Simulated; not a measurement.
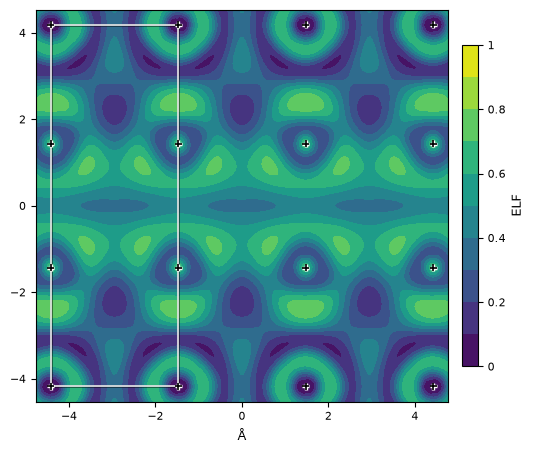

The ELF on a plane through atoms (crosses mark nuclei in the plane).

Theory: DFT r2SCAN, scalar-relativistic, plane waves, PAW.

Candidates:
A. Ge2Sb2Te5, a = 4.26 Å, b = 4.26 Å, c = 18.07 Å, α = 90.00°, β = 90.00°, γ = 120.00°. Space group P-3m1; a cell that goes back to a database of computed crystals (as listed there, or changed since), not necessarily the ambient phase.
B. TiSi2, a = 2.95 Å, b = 3.39 Å, c = 8.36 Å, α = 90.00°, β = 90.00°, γ = 90.00°. Space group Immm; a cell that goes back to a database of computed crystals (as listed there, or changed since), not necessarily the ambient phase; computed without spin polarisation.

**Which candidate gave the map?**

Candidate B: TiSi2 on the (010) plane of the conventional cell, which holds Ti and Si. Ti–Si (2.75 Å): the ELF peaks at about 0.75 in the valence shell of Si, 0.9 Å from its nucleus, and is about 0.45 at the midpoint.

Timing: of two timed runs behind this (r2SCAN single point; inputs of 3 to 9 atoms), the shorter took 3.7 min of wall time and the longer 6.2 min, on 1 to 2 threads of Arm Neoverse V1. The hosts were shared with other jobs. The program was a development build.
